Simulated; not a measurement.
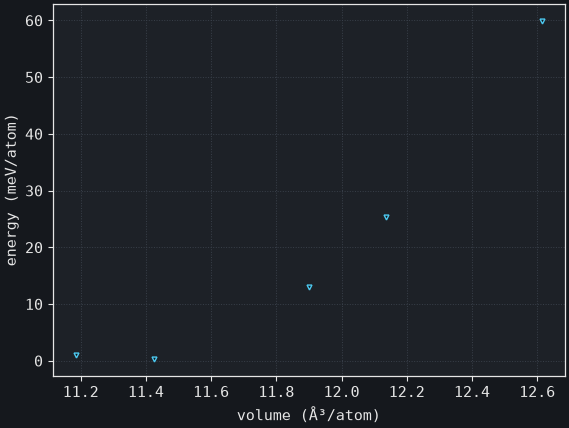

The plot gives the computed energy against volume for ZnO, space group P6_3mc (No. 186).

Cell as given: a = 3.249 Å, b = 3.249 Å, c = 5.206 Å, α = 90.00°, β = 90.00°, γ = 120.00°; 4 atoms.

How it was computed, with an electronic-structure code: all-electron LAPW DFT, no spin polarisation; energies at scaled volumes of the given cell, shape and fractions fixed, counted from the fit's minimum, third-order Birch-Murnaghan fit. Level: LDA.

- k mesh: 9×9×5
- occupations: Fermi–Dirac
- smearing width: 0.05 eV
- potentials: all electron LAPW, scalar relativistic
- program settings: basis error eV/atom 0.002

The points at volume 11.66 Å³/atom and 12.38 Å³/atom are left out of the plot. What values does the calculation give there?

```tsv
volume (Å³/atom)	energy (meV/atom)
11.66	4.52
12.38	41.10
```

Caveats: the atomic fractions, and in a volume scan the shape, are frozen while scaling, which makes layered, chain and framework solids too stiff.

Cost: a run of the LDA equation of state behind this (4 atoms in its input) took 88 s (wall time) on 2 threads of Intel Xeon 6975P-C (Granite Rapids). The host was shared, so the time is rough. The program was a development build.
